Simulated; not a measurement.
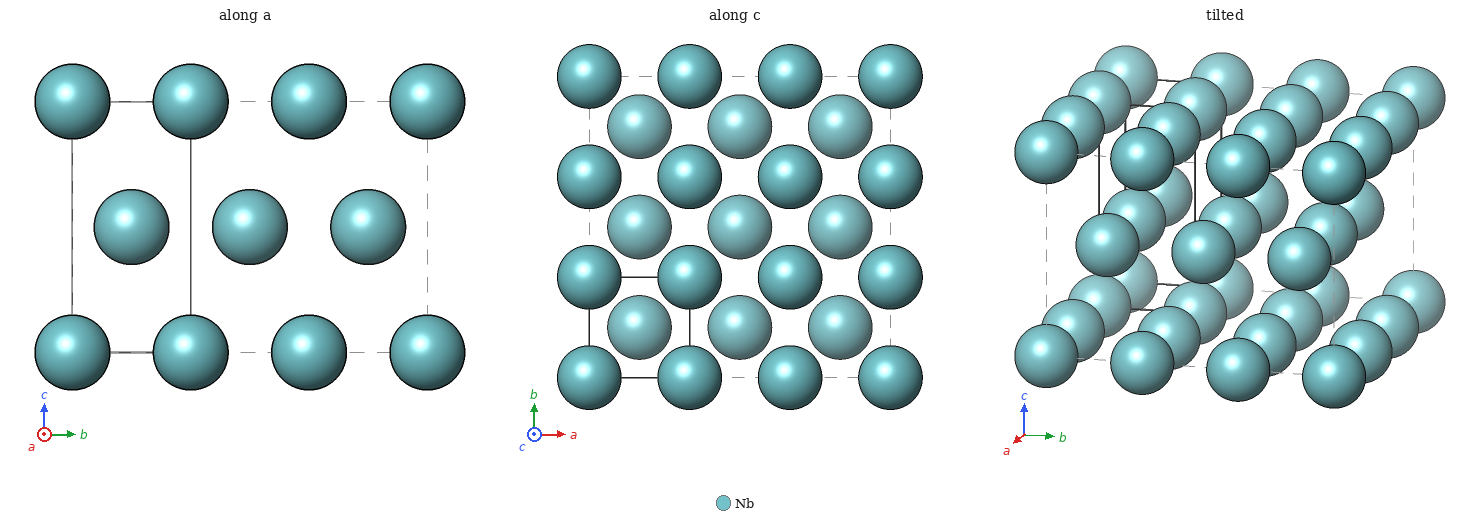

Structure drawing (spheres-only), viewed along the a axis, along the c axis and slightly off an axis. A block of 3×3×1 cells is shown, with one conventional unit cell in solid outline.

The element is niobium. The lattice is body-centred tetragonal and the space group I4/mmm (No. 139). The cell holds two atoms. Each Nb has four Nb in a square planar arrangement. Some metal-metal contacts may not be counted.

Provenance: a structure as deposited in the Crystallography Open Database. The cell was then strained or its atoms displaced on purpose. A calculation with the program used it as input.

Time and hardware: a run of the r2SCAN single point behind this took 27 s of wall time on one thread of Arm Neoverse V2, with a peak memory of 0.51 GiB. The host was shared with other jobs. The program was a development build.
